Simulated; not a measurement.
# AgO: 5 runs along one coordinate

System: AgO (I-4m2, 2 atoms in the cell).
Method: DFT PBEsol, scalar-relativistic, plane waves, PAW, no spin polarisation.

The 5 runs differ only in the geometry, by a strain of the cell at fixed fractional positions. Against run 3, the strain is εxx = η and εyy = η. The structure derives from an entry of the Crystallography Open Database.

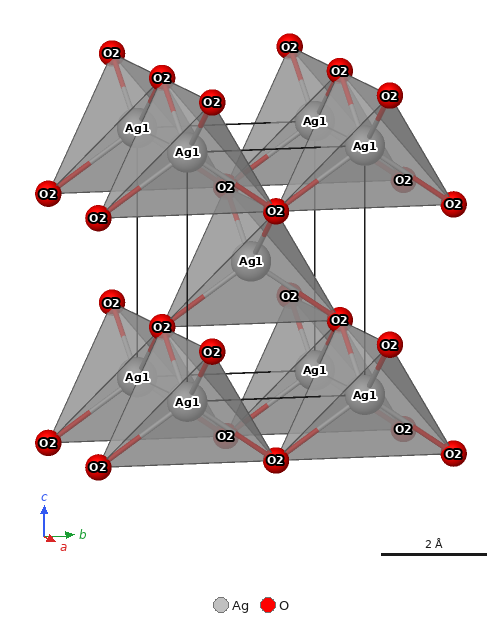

Figure 1. The structure of run 3 (polyhedral view of the cell 2 times as large as that of the calculation, set on its symmetry axes, seen slightly off an axis; polyhedra are completed across the faces of the cell; atoms are numbered from 1 in the order of the input).

### Input of run 3
```yaml
crystal:
  lattice:
    - [0.0, 2.4983, 2.408]
    - [2.4983, 0.0, 2.408]
    - [2.4983, 2.4983, 0.0]
  atoms:
    - { symbol: Ag, position: [0.0, 0.0, 0.0] }
    - { symbol: O, position: [0.75, 0.75, 0.75] }
basis:
  ecutwfc: 420
kpoints:
  mp_grid: { grid: [18, 18, 18] }
hamiltonian:
  xc: pbesol
scf:
  occupations: { method: gaussian, width: 0.15 }
output:
  forces: true
  stress: true
  eigenvalues: true
```

Run 2 differs from it as follows:
```diff
-    - [0.0, 2.4983, 2.408]
-    - [2.4983, 0.0, 2.408]
-    - [2.4983, 2.4983, 0.0]
+    - [0.0, 2.2274, 2.408]
+    - [2.2274, 0.0, 2.408]
+    - [2.2274, 2.2274, 0.0]
```

### Results, with one run withheld

| run | strain parameter η (%) | free energy per atom, from the lowest run given (meV) | pressure (GPa) |
| --- | --- | --- | --- |
| 1 | −18.0723 | 1164.28 | 113.90 |
| 2 | −10.8434 | ? | ? |
| 3 | 0.0000 | 0.00 | 0.89 |
| 4 | 7.2289 | 80.98 | −10.55 |
| 5 | 10.8434 | 174.68 | −13.39 |

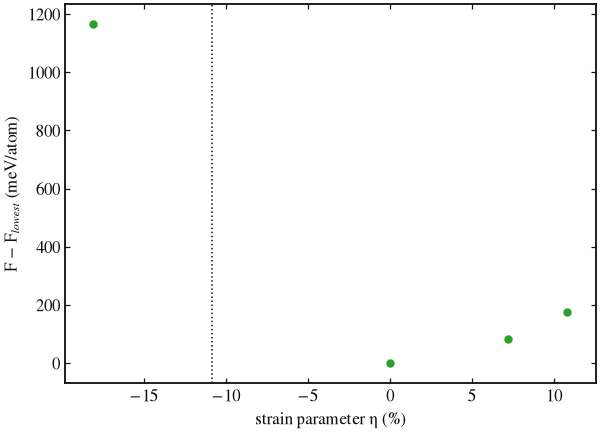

Figure 2. Free energy per atom of the runs given; the dotted line marks run 2.

Fit the runs given and predict run 2.

A quadratic polynomial in the coordinate, fitted to the 4 runs given, misses them by at most 23.90 meV per atom. With x = η − 0.0000, it reads F = 11.154 − 13.674 x + 2.7704 x² (meV per atom). At run 2 it gives 485.17 meV per atom, and the run itself gives 356.94. The fit has its minimum at η = 2.4679 %.

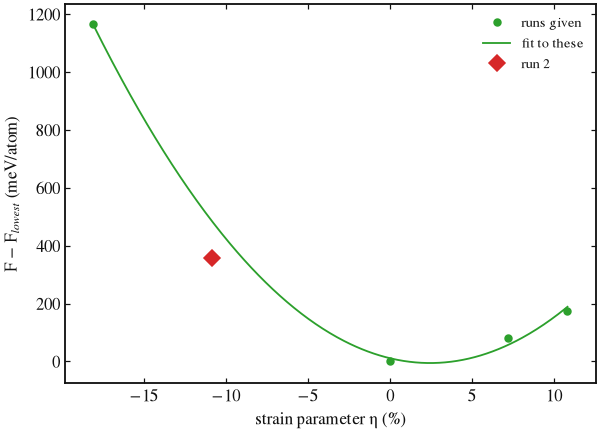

Figure 3. The fit and the withheld run.

### Output, shortened to warnings, some set-up lines, iterations and results (run 2)
```
Basis set: ecut = 420 eV, 477 PW (Γ), exchange–correlation on 48×48×48 points (8 copies of the dense FFT grid, shifted against one another)
Symmetry: 8 space group operations
k-points: 480 of 5832 (time reversal used)
Initial density: superposition of atomic densities (neutral atoms: chi_scale 0, normalization atom), corrected by the library's trained network
[...]
SCF iter   1: F=—  HF=-8079.383226 eV  |F-HF|=—  |Δ(HF+E_count)|=         —  Δρ=1.49e-2  dr2=4.31e-2  ethr=1.77e-3  ⟨swp⟩=4.4  Hψ=34416  notcnv=0
SCF iter   2: F=—  HF=-8079.376764 eV  |F-HF|=—  |Δ(HF+E_count)|=   6.46e-3  Δρ=1.08e-2  dr2=1.75e-2  ethr=1.72e-4  ⟨swp⟩=2.2  Hψ=18136  notcnv=0  defer=7
SCF iter   3: F=—  HF=-8079.371476 eV  |F-HF|=—  |Δ(HF+E_count)|=   5.29e-3  Δρ=1.57e-3  dr2=5.41e-4  ethr=6.98e-5  ⟨swp⟩=2.7  Hψ=14088  notcnv=0  defer=7
SCF iter   4: F=—  HF=-8079.371398 eV  |F-HF|=—  |Δ(HF+E_count)|=   7.81e-5  Δρ=5.97e-4  dr2=9.42e-5  ethr=2.16e-6  ⟨swp⟩=2.1  Hψ=12240  notcnv=0  defer=7
SCF iter   5: F=—  HF=-8079.371403 eV  |F-HF|=—  |Δ(HF+E_count)|=   5.30e-6  Δρ=2.00e-4  dr2=1.09e-5  ethr=3.77e-7  ⟨swp⟩=1.0  Hψ=8108  notcnv=0  defer=7
SCF iter   6: F=—  HF=-8079.371401 eV  |F-HF|=—  |Δ(HF+E_count)|=   2.29e-6  Δρ=3.87e-5  dr2=2.52e-7  ethr=4.37e-8  ⟨swp⟩=2.4  Hψ=10642  notcnv=0  defer=7
SCF iter   7: F=-8079.371401 eV  HF=-8079.371401 eV  |F-HF|=2.12e-9  |Δ(HF+E_count)|=   4.83e-8  Δρ=5.40e-6  dr2=4.39e-9  ethr=4.00e-10  ⟨swp⟩=5.0  Hψ=31751  notcnv=0
SCF 1 converged in 7 iterations: F = -8079.371401 eV  dr2 = 4.39e-9
SCF converged after 7 iterations
Free energy (F): -8079.371401 eV
Harris-Foulkes:  -8079.371401 eV  (|F-HF|=2.12e-9)
Internal energy: -8079.351091 eV  (E = F + TS)
E sigma→0 (E₀):  -8079.361246 eV
Entropy (-TS):   -0.020310 eV (-10.155 meV/atom)
Fermi energy:    14.443377 eV
--- Per-component energies (eV) ---
  E_band       = -254.952498
  E_kinetic    = 705.298576
  E_local      = -2718.347145  (includes V_loc(G=0)·N_el)
  E_nonlocal   = 133.188113
  E_hartree    = 1199.211703
  E_xc         = -256.850326
  E_vxc        = -328.365718  (∫ρ·V_xc dr)
  E_paw        = -3986.356506  (= ΣΔE_a)
  E_vpaw       = -445.150671  (= ΣTr[D̂ρ^β])
  E_aug_tail   = 0.002756  (compensation charges beyond the density's cutoff)
  E_ewald      = -3155.856289
  E_core_change = 0.358027  (= ΣΔE_core)
  E_smearing   = -0.020310  (= −TS)
  E_closure    = -0.000000  (closes the sum)
  Σ components = -8079.371401   (vs F -8079.371401, Δ=0.00e0)
--- Forces (eV/Å), atoms counted from 1 ---
  atom   1  Ag    -0.00000000     0.00000000    -0.00000000
  atom   2  O      0.00000000    -0.00000000     0.00000000
  max |Σ_I F_I| component: 1.94e-16 eV/Å
--- Stress (GPa, compression-positive) ---
       43.388041       0.000000      -0.000000
       -0.000000      43.388041       0.000000
       -0.000000       0.000000      50.756084
  P = ⅓ Tr σ = 45.8441 GPa (458.441 kbar)
```

Notes: The cell holds an odd number of electrons but the run has no spin polarisation.

Time and hardware: 5 timed runs behind this (PBEsol single point; inputs of 2 atoms) took 15 to 26 s of wall time each (median 18 s), on one thread (processor not recorded). The program was a development build.
